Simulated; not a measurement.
**Run report: BaWO4, geometry relaxation**

BaWO4 (I4₁/a, 12 atoms in the cell), computed with DFT PBEsol, scalar-relativistic, plane waves, PAW, no spin polarisation.

The structure derives from a Materials Project entry. Figures and captions count atoms from 1; the log counts them from 0 in places.

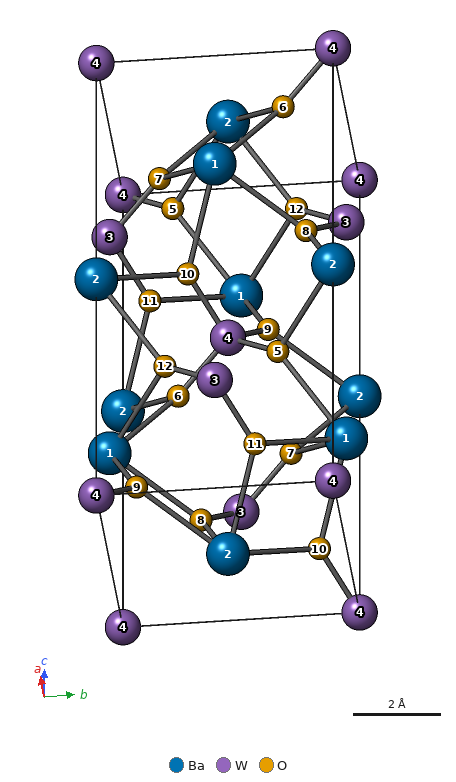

Fig. 1: The starting structure (ball-and-stick view of the cell 2 times as large as that of the calculation, set on its symmetry axes, seen at an oblique angle; atoms are numbered from 1 in the order of the input). An atom can appear more than once, as a periodic image.

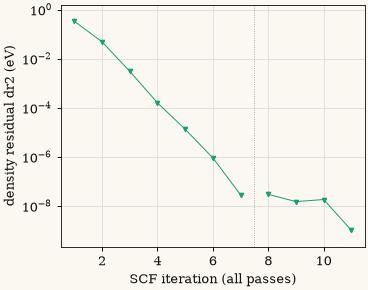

Fig. 2: Convergence of the self-consistent field: density residual dr2 against the SCF iteration. The dotted lines part the SCF passes of the relaxation: geometry steps, rejected trials and re-solves on a re-selected basis. The passes take 7 and 4 iterations.

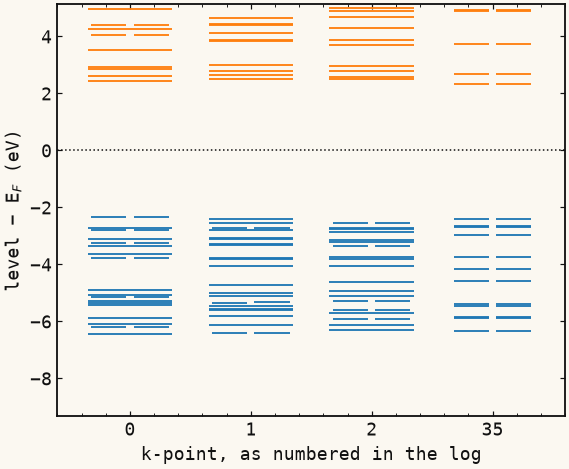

Fig. 3: Kohn–Sham levels near the Fermi level (dotted) at the few k-points that the log prints; levels within 0.02 eV of each other stand side by side. Among these points the highest filled and lowest empty levels are 4.66 eV apart, which is the gap on the mesh.

The input and output of the run follow.

The input
```yaml
crystal:
  lattice:
    - [-2.7410052288, 2.7410052288, 5.9903854485]
    - [2.7410052288, -2.7410052288, 5.9903854485]
    - [2.7410052288, 2.7410052288, -5.9903854485]
  atoms:
    - { symbol: Ba, position: [0.25, 0.75, 0.5] }
    - { symbol: Ba, position: [0.5, 0.5, 0.0] }
    - { symbol: W, position: [0.75, 0.25, 0.5] }
    - { symbol: W, position: [0.0, 0.0, 0.0] }
    - { symbol: O, position: [0.1432870032, 0.061040161, 0.3711514258] }
    - { symbol: O, position: [0.6898887353, 0.7721355774, 0.6288485742] }
    - { symbol: O, position: [0.0601112647, 0.4778644226, 0.8711514258] }
    - { symbol: O, position: [0.5221355774, 0.3932870032, 0.5822468421] }
    - { symbol: O, position: [0.2278644226, 0.8567129968, 0.9177531579] }
    - { symbol: O, position: [0.938959839, 0.3101112647, 0.0822468421] }
    - { symbol: O, position: [0.811040161, 0.9398887353, 0.4177531579] }
    - { symbol: O, position: [0.6067129968, 0.188959839, 0.1288485742] }
basis:
  ecutwfc: 420
kpoints:
  mp_grid: { grid: [6, 6, 6] }
hamiltonian:
  xc: pbesol
scf:
  occupations: { method: gaussian, width: 0.1 }
output:
  forces: true
  stress: true
  eigenvalues: true
relax:
  adjacent_minimum: "off"
  f_tol: 0.05
  max_steps: 60
  cell: { stress_tol: 0.3, p_target: 6.9 }
```

Launch command:
```bash
dft run input.yaml --threads 4 --pin off --max-ram 10240MiB --backend cpu --events-out ev --progress --plain --runs-dir out
```

Log
```
Engine: dft, x86_64-unknown-linux-gnu
Pseudopotentials: kind: paw
Pseudopotential: Ba, paw, valence charge 10, recommended cutoff 420 eV (normal), Ba.paw
Pseudopotential: W, paw, valence charge 14, recommended cutoff 420 eV (normal), W.paw
Pseudopotential: O, paw, valence charge 6, recommended cutoff 420 eV (normal), O.paw
Functional definition: PBEsol
  exchange = pbesol_x
  correlation = pbesol_c
Crystal: 12 atoms, lattice volume = 180.026 Å³
Basis set: ecut = 420 eV, 3501 PW (Γ), exchange–correlation on 96×96×96 points (8 copies of the dense FFT grid, shifted against one another)
Bands: 60, of which v1, the nominal top of the filled ones, is band 48 counted from 1 (47 counted from 0)
Symmetry: 8 space group operations
Space group: I41/a (ITA 88), of the structure as read, at distance tolerance 5.6e-5 Å
k-points: 36 of 216
Non-local potential: Ba, projectors of the file, l = 0: 3, l = 1: 2, l = 2: 2, l = 3: 2
Non-local potential: W, projectors of the file, l = 0: 3, l = 1: 2, l = 2: 2, l = 3: 1
Non-local potential: O, projectors of the file, l = 0: 2, l = 1: 2, l = 2: 1
PAW form: soft (Blöchl's): semilocal exchange-correlation on the pseudo side does not see the compensation charge
PAW frozen core: Ba, regenerated for the run's functional, and the local potential with it (the file was generated under x = pbe(κ = 0.804, μ = 0.2195149727645171), c = pbe(β = 0.06672455060314922))
PAW frozen core: W, regenerated for the run's functional, and the local potential with it (the file was generated under x = pbe(κ = 0.804, μ = 0.2195149727645171), c = pbe(β = 0.06672455060314922))
PAW frozen core: O, regenerated for the run's functional, and the local potential with it (the file was generated under x = pbe(κ = 0.804, μ = 0.2195149727645171), c = pbe(β = 0.06672455060314922))
PAW one-centre angular grid: Ba, 194 points (default); XC on 64 Gauss nodes
PAW one-centre angular grid: W, 590 points (default); XC on 64 Gauss nodes
PAW one-centre angular grid: O, 110 points (default); XC on 64 Gauss nodes
Initial density: superposition of atomic densities (neutral atoms: chi_scale 0, normalization atom), corrected by the library's trained network
Initial wavefunctions: pseudopotential atomic-orbital guess
Functional: x = pbesol(κ = 0.804, μ = 0.12345679012345678), c = pbesol(β = 0.046)
SCF iter   1: F=—  HF=-36736.734567 eV  |F-HF|=—  |Δ(HF+E_count)|=         —  Δρ=1.45e-2  dr2=3.37e-1  ethr=1.77e-3  ⟨swp⟩=8.0  Hψ=9730  notcnv=0
preconditioner: auto → Resta (q_TF=auto, 2.457 Å⁻¹)  ε∞=4.5  [insulator: Δε(μ)=4.488 eV  Ē_g=13.207 eV  σ=0.100 eV  W_gap=1.00  n_scr=36 (ndim 8)  ℏωp=24.8 eV  f_vac=0.047  D(μ)=0.00/eV (n_scr^D=0)  ε∞_Penn≈4.5]
SCF iter   2: F=—  HF=-36736.668426 eV  |F-HF|=—  |Δ(HF+E_count)|=   6.61e-2  Δρ=4.89e-3  dr2=4.89e-2  ethr=3.51e-4  ⟨swp⟩=2.0  Hψ=3923  notcnv=0  defer=285
SCF iter   3: F=—  HF=-36736.659290 eV  |F-HF|=—  |Δ(HF+E_count)|=   9.14e-3  Δρ=1.20e-3  dr2=3.05e-3  ethr=5.09e-5  ⟨swp⟩=2.1  Hψ=3325  notcnv=0  defer=285
SCF iter   4: F=—  HF=-36736.659273 eV  |F-HF|=—  |Δ(HF+E_count)|=   1.78e-5  Δρ=2.95e-4  dr2=1.60e-4  ethr=3.18e-6  ⟨swp⟩=2.1  Hψ=3076  notcnv=0  defer=285
SCF iter   5: F=—  HF=-36736.659369 eV  |F-HF|=—  |Δ(HF+E_count)|=   9.61e-5  Δρ=7.14e-5  dr2=1.34e-5  ethr=1.67e-7  ⟨swp⟩=2.0  Hψ=3452  notcnv=0  defer=285
SCF iter   6: F=—  HF=-36736.659386 eV  |F-HF|=—  |Δ(HF+E_count)|=   1.68e-5  Δρ=1.89e-5  dr2=9.09e-7  ethr=1.40e-8  ⟨swp⟩=2.0  Hψ=2998  notcnv=0  defer=285
SCF iter   7: F=-36736.659388 eV  HF=-36736.659387 eV  |F-HF|=5.68e-8  |Δ(HF+E_count)|=   1.95e-6  Δρ=3.99e-6  dr2=2.86e-8  ethr=1.04e-10  ⟨swp⟩=11.3  Hψ=12214  notcnv=0
SCF 1 converged in 7 iterations: F = -36736.659388 eV  dr2 = 2.86e-8
  greatest PAW one-centre occupation: 1.000 electrons in one spin orbital (limit 2), on the W atom at site 3 (counted from 0), in its partial waves of l = 0
relax step   1: F+E_penalty+E_count = -36736.65938753 eV  Δ(F+E_penalty+E_count) = +0.000e0 eV  max|allowed force component| = 1.379e-2 eV/Å  Δτ_max = 0.0000 Å  P = +6.995 GPa  Ω = 180.026 Å³  (7 SCF iters, dr2 threshold 1.00e-7 eV, accepted)
Initial density: handed on by an earlier stage of this run
Initial wavefunctions: pseudopotential atomic-orbital guess (no wavefunctions were taken with the density)
iter 1 solved again at ethr=1.20e-7 eV; its pass at ethr=3.10e-3 eV (dr2=1.16e-4 eV) is discarded
SCF iter   1: F=—  HF=-36736.659377 eV  |F-HF|=—  |Δ(HF+E_count)|=         —  Δρ=4.04e-6  dr2=2.98e-8  ethr=1.20e-7  ⟨swp⟩=3.5  Hψ=16162  notcnv=0
eigensolver tolerance schedule: the retry pair's looser diagonalisation over-reported the residual by 3875.86 of it (diagonalisation noise at 0.18 of the residual, at the tolerance the schedule requests for it); recorded, not acted on — ethr = c·dr2/N_el stays at c = 1.0e-1
preconditioner: auto → Resta (q_TF=auto, 2.457 Å⁻¹)  ε∞=4.5  [insulator: Δε(μ)=4.658 eV  Ē_g=13.279 eV  σ=0.100 eV  W_gap=1.00  n_scr=36 (ndim 8)  ℏωp=24.8 eV  f_vac=0.043  D(μ)=0.00/eV (n_scr^D=0)  ε∞_Penn≈4.5]
SCF iter   2: F=—  HF=-36736.659388 eV  |F-HF|=—  |Δ(HF+E_count)|=   1.09e-5  Δρ=2.81e-6  dr2=1.50e-8  ethr=3.11e-11  ⟨swp⟩=3.7  Hψ=5375  notcnv=0
SCF iter   3: F=—  HF=-36736.659388 eV  |F-HF|=—  |Δ(HF+E_count)|=   3.28e-8  Δρ=3.30e-6  dr2=1.83e-8  ethr=1.56e-11  ⟨swp⟩=2.0  Hψ=3547  notcnv=0
SCF iter   4: F=-36736.659388 eV  HF=-36736.659388 eV  |F-HF|=1.09e-10  |Δ(HF+E_count)|=  6.84e-10  Δρ=8.43e-7  dr2=1.02e-9  ethr=4.50e-12  ⟨swp⟩=5.9  Hψ=10056  notcnv=0
SCF 2 converged in 4 iterations: F = -36736.659388 eV  dr2 = 1.02e-9
relax step   2: F+E_penalty+E_count = -36736.65938754 eV  Δ(F+E_penalty+E_count) = -8.222e-9 eV  max|allowed force component| = 1.380e-2 eV/Å  Δτ_max = 0.0000 Å  P = +6.995 GPa  Ω = 180.026 Å³  stress off target by 1.24e-1 GPa  SCF on the basis re-selected at this cell (its energy is not comparable with the rows above)  (4 SCF iters)
basis re-selected at this cell: Δ(F+E_penalty+E_count) = -8.222e-9 eV, ΔP = +0.000 GPa vs the last step (what re-selecting the basis moved, of the pressure what is left beyond the Pulay correction that the steps carried, after the strain that the cell walked since its last selection, with what the two solves' SCF thresholds leave and, on support functions, any second-order correction that the steps lacked; it is no measure of the basis error at this ecutwfc). This SCF's stress stands 1.24e-1 GPa from its target on what of the cell is left free (relax.cell.stress_tol is 3.00e-1 GPa) and its largest allowed force component is 1.38e-2 eV/Å (relax.f_tol is 5.00e-2 eV/Å): within both
SCF converged after 4 iterations
Free energy (F): -36736.659388 eV
Harris-Foulkes:  -36736.659388 eV  (|F-HF|=1.09e-10)
Internal energy: -36736.659388 eV  (E = F + TS)
E sigma→0 (E₀):  -36736.659388 eV
Fermi energy:    9.590737 eV
--- Per-component energies (eV) ---
  E_band       = -602.727884
  E_kinetic    = 2639.049808
  E_local      = -6165.201504  (includes V_loc(G=0)·N_el)
  E_nonlocal   = 509.183869
  E_hartree    = 2261.320165
  E_xc         = -1447.248137
  E_vxc        = -1496.044507  (∫ρ·V_xc dr)
  E_paw        = -28371.196042  (= ΣΔE_a)
  E_vpaw       = -612.374726  (= ΣTr[D̂ρ^β])
  E_aug_tail   = 0.019422  (compensation charges beyond the density's cutoff)
  E_ewald      = -6163.615723
  E_core_change = 1.028754  (= ΣΔE_core)
  E_smearing   = -0.000000  (= −TS)
  E_closure    = -0.000000  (closes the sum)
  Σ components = -36736.659388   (vs F -36736.659388, Δ=0.00e0)
--- Forces (eV/Å), atoms counted from 1 ---
  atom   1  Ba     0.00000000     0.00000000     0.00000000
  atom   2  Ba     0.00000000     0.00000000     0.00000000
  atom   3  W      0.00000000     0.00000000     0.00000000
  atom   4  W      0.00000000    -0.00000000     0.00000000
  atom   5  O      0.00649853     0.01379692    -0.01202072
  atom   6  O     -0.00649853    -0.01379692    -0.01202072
  atom   7  O      0.00649853     0.01379692     0.01202072
  atom   8  O      0.01379692    -0.00649853    -0.01202072
  atom   9  O     -0.01379692     0.00649853     0.01202072
  atom  10  O      0.01379692    -0.00649853     0.01202072
  atom  11  O     -0.01379692     0.00649853    -0.01202072
  atom  12  O     -0.00649853    -0.01379692     0.01202072
  max |Σ_I F_I| component: 6.94e-18 eV/Å
--- Stress (GPa, compression-positive) ---
        7.023767      -0.000000       0.000000
        0.000000       7.023767      -0.000000
        0.000000      -0.000000       6.937343
  P = ⅓ Tr σ = 6.9950 GPa (69.950 kbar)
--- Band table (eV; the first three rows and the last of 36) ---
  k-point 0: bands = ["-65.8425", "-65.8422", "-30.3536", "-30.3536", "-30.3497", "-30.3497", "-30.3378", "-30.3219", "-16.4211", "-16.2363", "-9.3988", "-8.9305", "-8.8549", "-8.7270", "-8.7270", "-8.6246", "-8.5928", "-8.5928", "-1.8856", "-1.8593", "-1.8593", "-1.5794", "-1.4756", "-1.4756", "3.1631", "3.4050", "3.4050", "3.4829", "3.7240", "4.1582", "4.2472", "4.2987", "4.4367", "4.4367", "4.5027", "4.6927", "5.7974", "5.7974", "5.9559", "6.2278", "6.3465", "6.3465", "6.4721", "6.7984", "6.7984", "6.8519", "7.2618", "7.2618", "12.0273", "12.1836", "12.4512", "12.5255", "13.1049", "13.6257", "13.6257", "13.8590", "13.9806", "13.9806", "14.5550", "14.9390"]
  k-point 1: bands = ["-65.8425", "-65.8422", "-30.3536", "-30.3534", "-30.3505", "-30.3500", "-30.3361", "-30.3227", "-16.4052", "-16.2474", "-9.4591", "-8.9352", "-8.9017", "-8.7252", "-8.6777", "-8.6289", "-8.6036", "-8.5293", "-1.8809", "-1.8576", "-1.8303", "-1.5593", "-1.5185", "-1.4668", "3.1824", "3.1974", "3.4510", "3.7708", "3.9848", "4.0240", "4.1279", "4.2474", "4.2621", "4.4975", "4.5978", "4.8732", "5.5249", "5.7708", "5.8166", "6.2870", "6.3131", "6.4879", "6.5121", "6.7819", "6.8597", "6.8694", "7.0587", "7.1913", "12.0887", "12.2456", "12.3685", "12.5913", "13.4354", "13.4692", "13.6993", "13.9764", "14.0111", "14.2226", "14.9289", "15.0175"]
  k-point 2: bands = ["-65.8424", "-65.8422", "-30.3536", "-30.3527", "-30.3521", "-30.3508", "-30.3325", "-30.3250", "-16.3674", "-16.2790", "-9.4469", "-9.0623", "-8.8242", "-8.7324", "-8.7123", "-8.6312", "-8.5398", "-8.5378", "-1.8942", "-1.8086", "-1.7927", "-1.6198", "-1.5333", "-1.5079", "3.3004", "3.4455", "3.6635", "3.6797", "3.8693", "3.9832", "3.9922", "4.3163", "4.3211", "4.4841", "4.6720", "4.9552", "5.5169", "5.7621", "5.8485", "6.2225", "6.2398", "6.3913", "6.4451", "6.7272", "6.8437", "6.8722", "7.0524", "7.0584", "12.0987", "12.1730", "12.3812", "12.5544", "13.2876", "13.4634", "13.8780", "14.2604", "14.4652", "14.5698", "14.9441", "15.3213"]
  k-point 35: bands = ["-65.8423", "-65.8423", "-30.3560", "-30.3560", "-30.3473", "-30.3473", "-30.3299", "-30.3299", "-16.3284", "-16.3284", "-9.3224", "-9.3224", "-8.7724", "-8.7724", "-8.5740", "-8.5740", "-8.5422", "-8.5422", "-1.8387", "-1.8387", "-1.6988", "-1.6988", "-1.5329", "-1.5329", "3.2555", "3.2555", "3.7013", "3.7013", "3.7360", "3.7360", "4.1222", "4.1222", "4.1877", "4.1877", "5.0059", "5.0059", "5.4338", "5.4338", "5.8664", "5.8664", "6.6057", "6.6057", "6.9140", "6.9140", "6.9355", "6.9355", "7.1902", "7.1902", "11.9194", "11.9194", "12.2795", "12.2795", "13.3326", "13.3326", "14.4742", "14.4742", "14.5089", "14.5089", "14.7745", "14.7745"]
--- Relaxed structure (1 steps of the walk, 1 accepted, 1 SCFs on fresh bases) ---
  F+E_penalty+E_count = -36736.65938754 eV   max|allowed force component| = 1.380e-2 eV/Å   (the final SCF, on the basis selected at the relaxed cell)
  cell:  # Å, volume = 180.0257 Å³
    - [-2.7410052288, 2.7410052288, 5.9903854485]
    - [2.7410052288, -2.7410052288, 5.9903854485]
    - [2.7410052288, 2.7410052288, -5.9903854485]
  atoms:
    - { symbol: Ba, position: [0.25000000000000006, 0.75, 0.5] }
    - { symbol: Ba, position: [0.5, 0.5, 0.0] }
    - { symbol: W, position: [0.75, 0.25000000000000006, 0.5] }
    - { symbol: W, position: [0.0, 0.0, 0.0] }
    - { symbol: O, position: [0.14328700317500007, 0.061040161050000014, 0.37115142577500004] }
    - { symbol: O, position: [0.6898887352749998, 0.7721355774, 0.6288485742250002] }
    - { symbol: O, position: [0.060111264725000085, 0.47786442260000017, 0.8711514257750002] }
    - { symbol: O, position: [0.5221355774, 0.3932870031749999, 0.582246842125] }
    - { symbol: O, position: [0.22786442260000003, 0.856712996825, 0.9177531578750001] }
    - { symbol: O, position: [0.93895983895, 0.31011126472499995, 0.082246842125] }
    - { symbol: O, position: [0.81104016105, 0.939888735275, 0.41775315787500006] }
    - { symbol: O, position: [0.606712996825, 0.18895983895000001, 0.128848574225] }
```

Trajectory as extended XYZ (Å, eV, eV/Å), 2 frames, from step=1 to step=2
```
12
Lattice="-2.7410 2.7410 5.9904 2.7410 -2.7410 5.9904 2.7410 2.7410 -5.9904" Properties=species:S:1:pos:R:3:forces:R:3 step=1 energy=-36736.65939 pressure_GPa=6.99
Ba    2.7410    0.0000    2.9952    0.0000   0.0000   0.0000
Ba    0.0000    0.0000    5.9904    0.0000   0.0000   0.0000
W     0.0000    2.7410    2.9952    0.0000   0.0000   0.0000
W     0.0000    0.0000    0.0000    0.0000   0.0000   0.0000
O     0.7919    1.2428   -0.9993    0.0065   0.0138  -0.0120
O     1.9491    1.4982    4.9910   -0.0065  -0.0138  -0.0120
O     3.5329    1.2428   -1.9959    0.0065   0.0138   0.0120
O     1.2428    1.9491    1.9959    0.0138  -0.0065  -0.0120
O     4.2392    0.7919    0.9993   -0.0138   0.0065   0.0120
O    -1.4982    1.9491    6.9897    0.0138  -0.0065   0.0120
O     1.4982    0.7919    7.9862   -0.0138   0.0065  -0.0120
O    -0.7919    1.4982    3.9945   -0.0065  -0.0138   0.0120
12
Lattice="-2.7410 2.7410 5.9904 2.7410 -2.7410 5.9904 2.7410 2.7410 -5.9904" Properties=species:S:1:pos:R:3:forces:R:3 step=2 energy=-36736.65939 pressure_GPa=6.99
Ba    2.7410    0.0000    2.9952    0.0000   0.0000   0.0000
Ba    0.0000    0.0000    5.9904    0.0000   0.0000   0.0000
W     0.0000    2.7410    2.9952    0.0000   0.0000   0.0000
W     0.0000    0.0000    0.0000    0.0000   0.0000   0.0000
O     0.7919    1.2428   -0.9993    0.0065   0.0138  -0.0120
O     1.9491    1.4982    4.9910   -0.0065  -0.0138  -0.0120
O     3.5329    1.2428   -1.9959    0.0065   0.0138   0.0120
O     1.2428    1.9491    1.9959    0.0138  -0.0065  -0.0120
O     4.2392    0.7919    0.9993   -0.0138   0.0065   0.0120
O    -1.4982    1.9491    6.9897    0.0138  -0.0065   0.0120
O     1.4982    0.7919    7.9862   -0.0138   0.0065  -0.0120
O    -0.7919    1.4982    3.9945   -0.0065  -0.0138   0.0120
```

Results in brief

```tsv
quantity	value
outcome	converged
space group (tolerance 0.01 Å)	I4₁/a (88)
electrons treated	96
free energy	−36736.6594 eV
Fermi energy	9.591 eV
gap on the k-point mesh	4.66 eV
pressure	6.99 GPa
final volume	180.03 Å³
largest force (length of the vector) at the end	0.019 eV/Å
final cell	a = 7.135 Å, b = 7.135 Å, c = 7.135 Å, α = 134.82°, β = 134.82°, γ = 65.81°
hardware	4 threads of Intel Xeon @ 2.50GHz (Skylake/Cascade Lake), 189 GiB of memory available, shared host
wall time	34 s (CPU time 2 min)
peak memory	0.82 GiB
```

Remarks

Spin–orbit coupling is left out, which matters for W. The cell was relaxed to the target pressure of the input; what is minimised is then the enthalpy E + pV.
